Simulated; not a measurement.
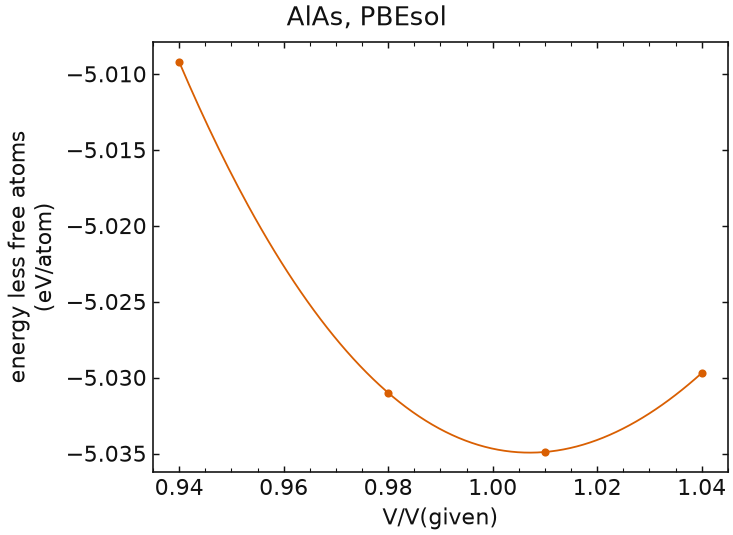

Plotted: energy less free atoms against V/V(given) for AlAs, space group F-43m (No. 216).

Starting cell:
```xyz
2
Lattice="0.0000 2.8304 2.8304 2.8304 0.0000 2.8304 2.8304 2.8304 0.0000" Properties=species:S:1:pos:R:3 pbc="T T T"
Al    0.0000    0.0000    0.0000
As    4.2456    4.2456    4.2456
```

Calculation: periodic Kohn-Sham DFT of a crystal at fixed atoms, scaled to the stated factor times the given cell; pressure positive in compression, energy less spherical unpolarised free atoms. Level: PBEsol.

method all-electron LAPW; relativity scalar; k mesh 10×10×10; occupations Fermi–Dirac; smearing width 0.05 eV; basis error target 0.5 (meV/atom); nucleus Gaussian.

V(given) is 22.67 Å³/atom.

From this curve and the settings, what does the calculation give for the pressure at the same points?

The pressure falls from 5.745 GPa at V/V(given) 0.94 to −2.160 GPa at 1.04, and changes sign near 1.01.

| V/V(given) | pressure (GPa) |
| --- | --- |
| 0.94 | 5.745 |
| 0.98 | 2.083 |
| 1.01 | −0.204 |
| 1.04 | −2.160 |

Timing: 4 timed runs behind this (inputs of 2 atoms) took 19 to 20 s of wall time each, on one thread of Arm Neoverse V2. Launch command: `dft run input.yaml --threads 1 --pin off --max-ram 3072MiB --backend cpu --events-out ev --progress --plain --runs-dir out`. The hosts were shared, and the program was a development build.
